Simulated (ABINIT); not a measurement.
Run report: Ni, geometry relaxation (part 3 of 3)

Ni (2 atoms in the cell); Kohn-Sham DFT of a periodic cell, PBEsol, unnamed-code PAW PBE default generated set, frozen core, spin-polarised (ABINIT 10.8.3); cutoff 419.06 eV, 9×9×5 k-mesh, fermi-dirac of 0.05 eV, collinear spins. The structure derives from a Materials Project entry.

Geometry of the input (Å; fractional positions):
```
2.4480  0.0000  0.0000
-1.2240  2.1201  0.0000
0.0000  0.0000  4.0728
Ni 0.6667  0.3333  0.7500
Ni 0.3333  0.6667  0.2500
```

## Log, continued
```
--- !ResultsGS
iteration_state: {dtset: 1, itime: 5, icycle: 1, }
comment   : Summary of ground state results
lattice_vectors:
- [  4.6127388,   0.0000000,   0.0000000, ]
- [ -2.3063694,   3.9947490,   0.0000000, ]
- [  0.0000000,   0.0000000,   7.6127484, ]
lattice_lengths: [   4.61274,    4.61274,    7.61275, ]
lattice_angles: [ 90.000,  90.000, 120.000, ] # degrees, (23, 13, 12)
lattice_volume:   1.4027809E+02
convergence: {deltae:  1.137E-13, res2:  4.495E-11, residm:  8.126E-06, diffor: null, }
etotal    :  -3.41518696E+02
entropy   :   0.00000000E+00
fermie    :   4.02200334E-01
cartesian_stress_tensor: # hartree/bohr^3
- [ -8.02393644E-07,  -9.57756361E-13,   0.00000000E+00, ]
- [ -9.57756361E-13,  -8.02397893E-07,   0.00000000E+00, ]
- [  0.00000000E+00,   0.00000000E+00,  -5.30717606E-07, ]
pressure_GPa:   2.0943E-02
xred      :
- [  6.6667E-01,   3.3333E-01,   7.5000E-01, Ni]
- [  3.3333E-01,   6.6667E-01,   2.5000E-01, Ni]
cartesian_forces: # hartree/bohr
- [ -5.83741100E-29,   1.04477155E-27,   9.27208876E-24, ]
- [  5.83741100E-29,  -1.04477155E-27,  -9.27208876E-24, ]
force_length_stats: {min:   9.27208882E-24, max:   9.27208882E-24, mean:   9.27208882E-24, }
...

 Integrated electronic and magnetization densities in atomic spheres:
 ------------------------------------------------------------------------------------------------------------
 Radius=ratsph(iatom), smearing ratsm=  0.0000. Diff(up-dn)=approximate z local magnetic moment.
    Atom    Radius    up_density   dn_density  Total(up+dn)  Diff(up-dn)
    1 Ni   2.61160     9.401606     8.866401     18.268007     0.535204
    2 Ni   2.61160     9.401606     8.866401     18.268007     0.535204
 ------------------------------------------------------------------------------------------------------------
  Sum:                18.803211    17.732803     36.536014     1.070408
 Total magnetization (from the atomic spheres):                1.070408
 Total magnetization (exact up - dn):                          1.082681

---OUTPUT-----------------------------------------------------------------------

 Cartesian coordinates (xcart) [bohr]
  2.30636940125336E+00  1.33158299469161E+00  5.70956130698495E+00
  3.32371054245994E-11  2.66316598938322E+00  1.90318710232832E+00
 Reduced coordinates (xred)
  6.66666666666667E-01  3.33333333333333E-01  7.50000000000000E-01
  3.33333333333333E-01  6.66666666666667E-01  2.50000000000000E-01
 Cartesian forces (fcart) [Ha/bohr]; max,rms= 9.27209E-24 5.35324E-24 (free atoms)
 -5.83741100127004E-29  1.04477155198746E-27  9.27208875726208E-24
  5.83741100127004E-29 -1.04477155198746E-27 -9.27208875726208E-24
 Gradient of E wrt nuclear positions in reduced coordinates (gred)
  2.69264522315439E-28 -4.30823235704702E-27 -7.05860789378584E-23
 -2.69264522315439E-28  4.30823235704702E-27  7.05860789378584E-23
 Scale of Primitive Cell (acell) [bohr]
  4.61273880247348E+00  4.61273880254433E+00  7.61274840931327E+00
 Real space primitive translations (rprimd) [bohr]
  4.61273880247348E+00  0.00000000000000E+00  0.00000000000000E+00
 -2.30636940118688E+00  3.99474898407484E+00  0.00000000000000E+00
  0.00000000000000E+00  0.00000000000000E+00  7.61274840931327E+00
 Unitary Cell Volume (ucvol) [Bohr^3]=  1.40278087244688E+02
 Angles (23,13,12)= [degrees]
  9.00000000000000E+01  9.00000000000000E+01  1.19999999998777E+02
 Lengths [Bohr]
  4.61273880247348E+00  4.61273880254433E+00  7.61274840931327E+00
 Stress tensor in cartesian coordinates (strten) [Ha/bohr^3]
 -8.02393643722921E-07 -9.57756361352901E-13  0.00000000000000E+00
 -9.57756361352901E-13 -8.02397892893381E-07  0.00000000000000E+00
  0.00000000000000E+00  0.00000000000000E+00 -5.30717605876085E-07
 Total energy (etotal) [Ha]= -3.41518695936994E+02

 Difference of energy with previous step (new-old):
           Absolute (Ha)=-2.69860E-06
           Relative     =-7.90175E-09

--- Iteration: ( 6/50) Internal Cycle: (1/1)
--------------------------------------------------------------------------------

---SELF-CONSISTENT-FIELD CONVERGENCE--------------------------------------------

--- !BeginCycle
iteration_state: {dtset: 1, itime: 6, icycle: 1, }
solver: {iscf: 17, nstep: 80, nline: 4, wfoptalg: 10, }
tolerances: {tolvrs: 1.00E-10, }
...

     iter   Etot(hartree)      deltaE(h)  residm     nres2   difmagsph maxmagsph
 ETOT  1  -341.51869728072    -3.415E+02 4.868E-06 1.336E-03 5.356E-01 5.356E-01
 ETOT  2  -341.51870013410    -2.853E-06 4.278E-06 4.410E-03 6.065E-04 5.350E-01
 ETOT  3  -341.51869584560     4.288E-06 9.350E-06 1.155E-05 3.197E-04 5.353E-01
 ETOT  4  -341.51869595981    -1.142E-07 3.499E-06 2.186E-05 2.395E-05 5.353E-01
 ETOT  5  -341.51869594185     1.796E-08 5.455E-06 7.091E-08 1.714E-05 5.353E-01
 ETOT  6  -341.51869594232    -4.733E-10 4.372E-06 1.712E-08 1.854E-06 5.353E-01
 ETOT  7  -341.51869594231     1.307E-11 3.081E-06 4.825E-09 5.128E-07 5.353E-01
 ETOT  8  -341.51869594232    -6.594E-12 5.078E-06 8.632E-09 2.232E-07 5.353E-01
 ETOT  9  -341.51869594231     7.219E-12 2.216E-06 1.037E-09 7.957E-07 5.353E-01
 ETOT 10  -341.51869594231     9.663E-13 5.804E-06 2.274E-12 9.756E-08 5.353E-01

 At SCF step   10       nres2   =  2.27E-12 < tolvrs=  1.00E-10 =>converged.

 Cartesian components of stress tensor (hartree/bohr^3)
  sigma(1 1)= -8.03965242E-08  sigma(3 2)=  0.00000000E+00
  sigma(2 2)= -8.04007727E-08  sigma(3 1)=  0.00000000E+00
  sigma(3 3)= -1.01486509E-07  sigma(2 1)= -9.57581310E-13

--- !ResultsGS
iteration_state: {dtset: 1, itime: 6, icycle: 1, }
comment   : Summary of ground state results
lattice_vectors:
- [  4.6129156,   0.0000000,   0.0000000, ]
- [ -2.3064578,   3.9949021,   0.0000000, ]
- [  0.0000000,   0.0000000,   7.6127995, ]
lattice_lengths: [   4.61292,    4.61292,    7.61280, ]
lattice_angles: [ 90.000,  90.000, 120.000, ] # degrees, (23, 13, 12)
lattice_volume:   1.4028978E+02
convergence: {deltae:  9.663E-13, res2:  2.274E-12, residm:  5.804E-06, diffor: null, }
etotal    :  -3.41518696E+02
entropy   :   0.00000000E+00
fermie    :   4.02152629E-01
cartesian_stress_tensor: # hartree/bohr^3
- [ -8.03965242E-08,  -9.57581310E-13,   0.00000000E+00, ]
- [ -9.57581310E-13,  -8.04007727E-08,   0.00000000E+00, ]
- [  0.00000000E+00,   0.00000000E+00,  -1.01486509E-07, ]
pressure_GPa:   2.5722E-03
xred      :
- [  6.6667E-01,   3.3333E-01,   7.5000E-01, Ni]
- [  3.3333E-01,   6.6667E-01,   2.5000E-01, Ni]
cartesian_forces: # hartree/bohr
- [  5.83718726E-29,  -2.35907114E-28,  -0.00000000E+00, ]
- [ -5.83718726E-29,   2.35907114E-28,  -0.00000000E+00, ]
force_length_stats: {min:   2.43021485E-28, max:   2.43021485E-28, mean:   2.43021485E-28, }
...

 Integrated electronic and magnetization densities in atomic spheres:
 ------------------------------------------------------------------------------------------------------------
 Radius=ratsph(iatom), smearing ratsm=  0.0000. Diff(up-dn)=approximate z local magnetic moment.
    Atom    Radius    up_density   dn_density  Total(up+dn)  Diff(up-dn)
    1 Ni   2.61160     9.400622     8.865340     18.265961     0.535282
    2 Ni   2.61160     9.400622     8.865340     18.265961     0.535282
 ------------------------------------------------------------------------------------------------------------
  Sum:                18.801244    17.730679     36.531923     1.070564
 Total magnetization (from the atomic spheres):                1.070564
 Total magnetization (exact up - dn):                          1.082703

---OUTPUT-----------------------------------------------------------------------

 Cartesian coordinates (xcart) [bohr]
  2.30645780658591E+00  1.33163403553416E+00  5.70959965738924E+00
  3.32385117038256E-11  2.66326807106831E+00  1.90319988579641E+00
 Reduced coordinates (xred)
  6.66666666666667E-01  3.33333333333333E-01  7.50000000000000E-01
  3.33333333333333E-01  6.66666666666667E-01  2.50000000000000E-01
 Cartesian forces (fcart) [Ha/bohr]; max,rms= 2.35907E-28 1.40309E-28 (free atoms)
  5.83718725633124E-29 -2.35907114356914E-28 -0.00000000000000E+00
 -5.83718725633124E-29  2.35907114356914E-28 -0.00000000000000E+00
 Gradient of E wrt nuclear positions in reduced coordinates (gred)
 -2.69264522315439E-28  1.07705808926175E-27 -0.00000000000000E+00
  2.69264522315439E-28 -1.07705808926175E-27 -0.00000000000000E+00
 Scale of Primitive Cell (acell) [bohr]
  4.61291561313857E+00  4.61291561320943E+00  7.61279954318566E+00
 Real space primitive translations (rprimd) [bohr]
  4.61291561313857E+00  0.00000000000000E+00  0.00000000000000E+00
 -2.30645780651943E+00  3.99490210660247E+00  0.00000000000000E+00
  0.00000000000000E+00  0.00000000000000E+00  7.61279954318566E+00
 Unitary Cell Volume (ucvol) [Bohr^3]=  1.40289783738256E+02
 Angles (23,13,12)= [degrees]
  9.00000000000000E+01  9.00000000000000E+01  1.19999999998777E+02
 Lengths [Bohr]
  4.61291561313857E+00  4.61291561320943E+00  7.61279954318566E+00
 Stress tensor in cartesian coordinates (strten) [Ha/bohr^3]
 -8.03965241602533E-08 -9.57581309847991E-13  0.00000000000000E+00
 -9.57581309847991E-13 -8.04007726507017E-08  0.00000000000000E+00
  0.00000000000000E+00  0.00000000000000E+00 -1.01486509432314E-07
 Total energy (etotal) [Ha]= -3.41518695942308E+02

 Difference of energy with previous step (new-old):
           Absolute (Ha)=-5.31355E-09
           Relative     =-1.55586E-11

 At Broyd/MD step   6, gradients are converged :
  max grad (force/stress) = 1.0149E-05 < tolmxf= 2.0000E-05 ha/bohr (free atoms)

================================================================================

 ----iterations are completed or convergence reached----

 Mean square residual over all n,k,spin=   37.100E-10; max=  58.041E-07
 reduced coordinates (array xred) for    2 atoms
       0.666666666667      0.333333333333      0.750000000000
       0.333333333333      0.666666666667      0.250000000000
 rms dE/dt=  6.5956E-28; max dE/dt=  1.0771E-27; dE/dt below (all hartree)
    1      -0.000000000000      0.000000000000      0.000000000000
    2       0.000000000000     -0.000000000000      0.000000000000

 cartesian coordinates (angstrom) at end:
    1      1.22052490832656     0.70467038438942     3.02139002002022
    2      0.00000000001759     1.40934076877883     1.00713000667341

 cartesian forces (hartree/bohr) at end:
    1      0.00000000000000    -0.00000000000000    -0.00000000000000
    2     -0.00000000000000     0.00000000000000    -0.00000000000000
 frms,max,avg= 1.4030852E-28 2.3590711E-28   0.000E+00  0.000E+00  0.000E+00 h/b

 cartesian forces (eV/Angstrom) at end:
    1      0.00000000000000    -0.00000000000000    -0.00000000000000
    2     -0.00000000000000     0.00000000000000    -0.00000000000000
 frms,max,avg= 7.2149542E-27 1.2130832E-26   0.000E+00  0.000E+00  0.000E+00 e/A
 length scales=  4.612915613139  4.612915613209  7.612799543186 bohr
              =  2.441049816636  2.441049816673  4.028520026694 angstroms
 Fermi (or HOMO) energy (hartree) =   0.40215   Average Vxc (hartree)=  -0.47801
 Magnetization (Bohr magneton)=  1.08270155E+00
 Total spin up =  1.85413508E+01   Total spin down =  1.74586492E+01
 Eigenvalues (hartree) for nkpt=  36  k points, SPIN UP:
 kpt#   1, nband= 23, wtk=  0.00247, kpt=  0.0000  0.0000  0.0000 (reduced coord)
  -3.39618   -3.39471   -1.94832   -1.94200   -1.94200   -1.94070   -1.94070   -1.93895
   0.05284    0.21305    0.30907    0.31290    0.31290    0.32341    0.32341    0.34127
   0.34127    0.37811    0.37811    0.37849    0.61533    1.24138    1.32915
      occupation numbers for kpt#   1
   1.00000    1.00000    1.00000    1.00000    1.00000    1.00000    1.00000    1.00000
   1.00000    1.00000    1.00000    1.00000    1.00000    1.00000    1.00000    1.00000
   1.00000    1.00000    1.00000    1.00000    0.00000    0.00000    0.00000
 prteigrs : prtvol=0 or 1, do not print more k-points.

 Eigenvalues (hartree) for nkpt=  36  k points, SPIN DOWN:
 kpt#   1, nband= 23, wtk=  0.00247, kpt=  0.0000  0.0000  0.0000 (reduced coord)
  -3.36964   -3.36813   -1.92287   -1.91595   -1.91595   -1.91461   -1.91461   -1.91320
   0.05183    0.22480    0.33060    0.33425    0.33425    0.34539    0.34539    0.36348
   0.36348    0.37700    0.40176    0.40176    0.62837    1.23747    1.33614
      occupation numbers for kpt#   1
   1.00000    1.00000    1.00000    1.00000    1.00000    1.00000    1.00000    1.00000
   1.00000    1.00000    1.00000    1.00000    1.00000    1.00000    1.00000    1.00000
   1.00000    1.00000    0.55260    0.55260    0.00000    0.00000    0.00000
 prteigrs : prtvol=0 or 1, do not print more k-points.

--- !EnergyTerms
iteration_state     : {dtset: 1, itime: 6, icycle: 1, }
comment             : Components of total free energy in Hartree
kinetic             :  2.08301716619887E+01
hartree             :  1.03107482233064E+02
xc                  : -6.23881703644687E+00
Ewald energy        : -2.26897970845859E+02
psp_core            :  1.07643949962602E+01
local_psp           : -2.57613788651823E+02
PAW spherical_terms :  1.45310471073101E+01
internal            : -3.41517480535505E+02
'-kT*entropy'       : -1.21506899099572E-03
total_energy        : -3.41518695604496E+02
total_energy_eV     : -9.29319713631757E+03
...

--- !EnergyTermsDC
iteration_state     : {dtset: 1, itime: 6, icycle: 1, }
comment             : '"Double-counting" decomposition of free energy'
band_energy         : -3.04683676657852E+01
Ewald energy        : -2.26897970845859E+02
psp_core            :  1.07643949962602E+01
xc_dc               : -1.01271184383851E+02
PAW spherical_terms :  6.35564702591718E+00
internal            : -3.41517480873317E+02
'-kT*entropy'       : -1.21506899099572E-03
total_energy_dc     : -3.41518695942308E+02
total_energy_dc_eV  : -9.29319714550988E+03
...

--- !EnergyTermsWithPAWCore
iteration_state     : {dtset: 1, itime: 6, icycle: 1, }
comment             : 'Components of total free energy, including PAW core contributions'
Total energy        : -3.01353785767932E+03
Total energy DC     : -3.01353785801713E+03
Total energy (eV)   : -8.20025426121980E+04
Total energy DC (eV): -8.20025426213903E+04
...

 Cartesian components of stress tensor (hartree/bohr^3)
  sigma(1 1)= -8.03965242E-08  sigma(3 2)=  0.00000000E+00
  sigma(2 2)= -8.04007727E-08  sigma(3 1)=  0.00000000E+00
  sigma(3 3)= -1.01486509E-07  sigma(2 1)= -9.57581310E-13

-Cartesian components of stress tensor (GPa)         [Pressure=  2.5722E-03 GPa]
- sigma(1 1)= -2.36534740E-03  sigma(3 2)=  0.00000000E+00
- sigma(2 2)= -2.36547240E-03  sigma(3 1)=  0.00000000E+00
- sigma(3 3)= -2.98583619E-03  sigma(2 1)= -2.81730148E-08

== END DATASET(S) ==============================================================
================================================================================

 -outvars: echo values of variables after computation  --------
            acell      4.6129156131E+00  4.6129156132E+00  7.6127995432E+00 Bohr
           etotal     -3.4151869594E+02
            fcart      5.8371872563E-29 -2.3590711436E-28 -0.0000000000E+00
                      -5.8371872563E-29  2.3590711436E-28 -0.0000000000E+00
            rprim      1.0000000000E+00  0.0000000000E+00  0.0000000000E+00
                      -4.9999999998E-01  8.6602540380E-01  0.0000000000E+00
                       0.0000000000E+00  0.0000000000E+00  1.0000000000E+00
           strten     -8.0396524160E-08 -8.0400772651E-08 -1.0148650943E-07
                       0.0000000000E+00  0.0000000000E+00 -9.5758130985E-13
           xangst      1.2205249083E+00  7.0467038439E-01  3.0213900200E+00
                       1.7589062906E-11  1.4093407688E+00  1.0071300067E+00
             xred      6.6666666667E-01  3.3333333333E-01  7.5000000000E-01
                       3.3333333333E-01  6.6666666667E-01  2.5000000000E-01
 Calculation completed.
```

## Trajectory as extended XYZ (Å, eV, eV/Å), 6 frames, from step=0 to step=5
```
2
Lattice="2.4480 0.0000 0.0000 -1.2240 2.1200 0.0000 0.0000 0.0000 4.0728" Properties=species:S:1:pos:R:3:forces:R:3 step=0 energy=-9293.19245
Ni    1.2240    0.7067    3.0546    0.0000   0.0000   0.0000
Ni    0.0000    1.4134    1.0182    0.0000   0.0000   0.0000
2
Lattice="2.4406 0.0000 0.0000 -1.2203 2.1136 0.0000 0.0000 0.0000 4.0525" Properties=species:S:1:pos:R:3:forces:R:3 step=1 energy=-9293.19629
Ni    1.2203    0.7045    3.0394    0.0000   0.0000   0.0000
Ni    0.0000    1.4091    1.0131    0.0000   0.0000   0.0000
2
Lattice="2.4376 0.0000 0.0000 -1.2188 2.1110 0.0000 0.0000 0.0000 4.0375" Properties=species:S:1:pos:R:3:forces:R:3 step=2 energy=-9293.19699
Ni    1.2188    0.7037    3.0281    0.0000   0.0000   0.0000
Ni    0.0000    1.4073    1.0094    0.0000   0.0000   0.0000
2
Lattice="2.4385 0.0000 0.0000 -1.2192 2.1118 0.0000 0.0000 0.0000 4.0341" Properties=species:S:1:pos:R:3:forces:R:3 step=3 energy=-9293.19707
Ni    1.2192    0.7039    3.0256    0.0000   0.0000   0.0000
Ni    0.0000    1.4079    1.0085    0.0000   0.0000   0.0000
2
Lattice="2.4410 0.0000 0.0000 -1.2205 2.1139 0.0000 0.0000 0.0000 4.0285" Properties=species:S:1:pos:R:3:forces:R:3 step=4 energy=-9293.19715
Ni    1.2205    0.7046    3.0214    0.0000   0.0000   0.0000
Ni    0.0000    1.4093    1.0071    0.0000   0.0000   0.0000
2
Lattice="2.4411 0.0000 0.0000 -1.2205 2.1140 0.0000 0.0000 0.0000 4.0285" Properties=species:S:1:pos:R:3:forces:R:3 step=5 energy=-9293.19715
Ni    1.2205    0.7047    3.0214    0.0000   0.0000   0.0000
Ni    0.0000    1.4093    1.0071    0.0000   0.0000   0.0000
```

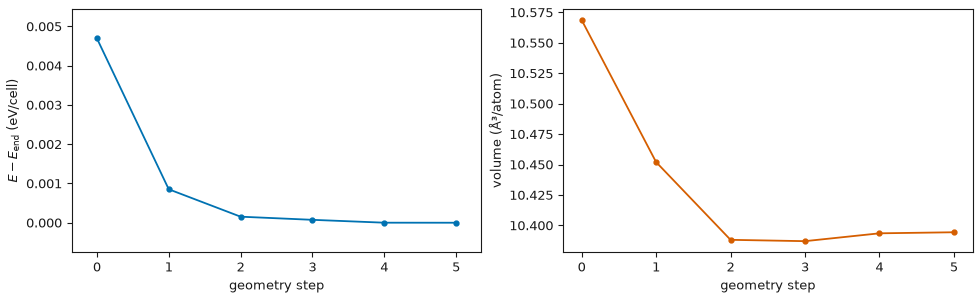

Figure 1. Progress of the relaxation, step by step (steps are counted from 0).

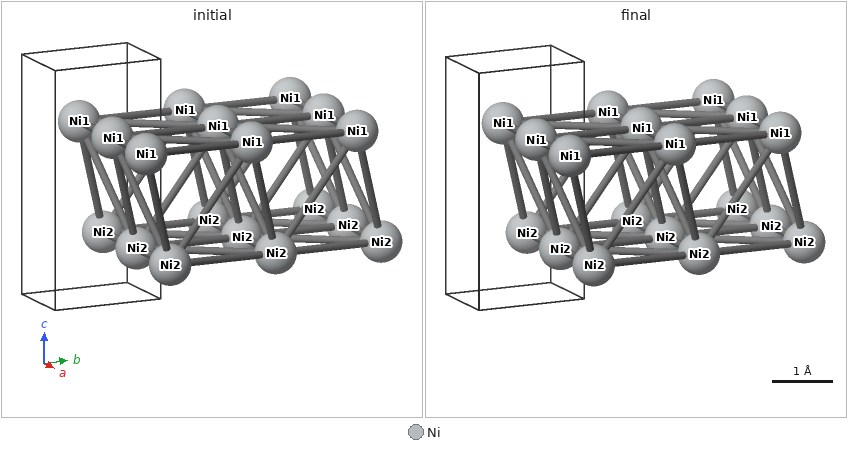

Figure 2. Before (left) and after (right) the relaxation, at one scale (ball-and-stick view of the cell of the calculation, repeated 3 × 3 × 1, seen slightly off an axis). The atoms keep their places relative to the cell (all moves are under 0.005 Å). The volume changes by −1.7 %, with a = b 2.448 → 2.441 Å (−0.3 %), c 4.073 → 4.029 Å (−1.1 %). Among the contacts that change: Ni1–Ni2 2.479 → 2.458 Å, Ni1–Ni1 2.448 → 2.441 Å. The space group stays P6_3/mmc (No. 194). Over 5 geometry steps the energy falls by 4.7 meV per cell of the calculation. All forces vanish by symmetry, so only the cell relaxes. (Atoms are counted from 1 in the order of the input.)

## Summary

| quantity | value |
| --- | --- |
| outcome | converged |
| space group (tolerance 0.01 Å) | P6₃/mmc (194) |
| electrons treated | 36 |
| free energy | −9293.1971 eV |
| Fermi energy | 10.943 eV |
| gap on the k-point mesh | none (metallic) |
| net moment of the cell | 1.08 μB |
| pressure | 0.00 GPa |
| final volume | 20.79 Å³ |
| largest force (length of the vector) at the end | under 0.001 eV/Å |
| final cell | a = 2.441 Å, b = 2.441 Å, c = 4.029 Å, α = 90.00°, β = 90.00°, γ = 120.00° |
| wall time | 5.1 min (CPU time 21 min) |
| peak memory | 1 GiB |

Hardware: 4 MPI ranks of Arm Neoverse V1. The host was shared with other jobs.
